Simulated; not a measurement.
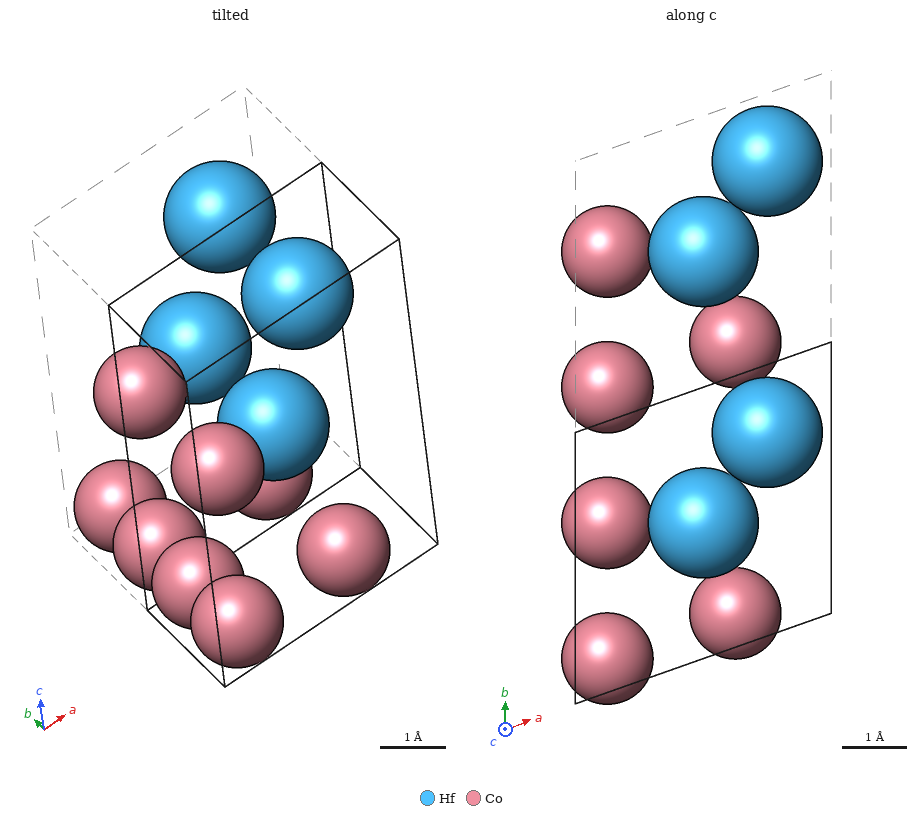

The image is a spheres-only drawing of a crystal, viewed slightly off an axis and along the c axis. One simulation cell is drawn solid; the view covers 1×2×1 cells.

Here is the input:
```yaml
crystal:
  lattice:
    - [0.0, 3.4762391074, 3.4762391074]
    - [3.4762391074, 0.0, 3.4762391074]
    - [3.4762391074, 3.4762391074, 0.0]
  atoms:
    - { symbol: Hf, position: [0.5, 0.5, 0.5], spin: -0.13 }
    - { symbol: Hf, position: [0.75, 0.75, 0.75], spin: -0.13 }
    - { symbol: Co, position: [0.125, 0.125, 0.125], spin: 0.81 }
    - { symbol: Co, position: [0.625, 0.125, 0.125], spin: 0.81 }
    - { symbol: Co, position: [0.125, 0.125, 0.625], spin: 0.81 }
    - { symbol: Co, position: [0.125, 0.625, 0.125], spin: 0.81 }
basis:
  ecutwfc: 420
kpoints:
  mp_grid: { grid: [10, 10, 10] }
hamiltonian:
  xc: pbe
scf:
  occupations: { method: gaussian, width: 0.1 }
output:
  forces: true
  stress: true
  eigenvalues: true
  populations: true
  write_density: true
  write_potential: true
  elf: true
  volumetric_format: npy
magnetization:
  spin_polarized: true
```
Run as:
```sh
dft run input.yaml --threads 1 --pin off --max-ram 2560MiB --backend cpu --events-out ev --progress --plain --runs-dir out
```

Theory: DFT PBE, scalar-relativistic, plane waves, PAW. Numerical settings: a cutoff energy of 420 eV, k-points on a 10×10×10 grid, Gaussian smearing of 0.1 eV, collinear spins.

Classify it as metallic or gapped, with the value.

Answer. No gap: in this calculation bands cross the Fermi level.

Would the cell expand or shrink if it could?

Answer. The computed pressure is -4.8 GPa (stretched: it would shrink).

Do moments form?

Answer. Yes: the net moment is 2.8 μB and the absolute magnetisation 4.0 μB for the cell drawn.

The cell started as a structure based on an entry of the Crystallography Open Database. The cell was then strained or its atoms displaced on purpose. It went into a calculation with the program.

At this level of theory the cell isn't at rest (stretched, at -5 GPa), so its distances can differ from those at equilibrium, the more so the softer the solid, and its magnetic state may change on relaxation.

Time and hardware: the PBE single point behind this (6 atoms in its input) needed 46 s of wall time on one thread of Intel Xeon 6975P-C (Granite Rapids). The host was shared with other jobs. The program was a development build.
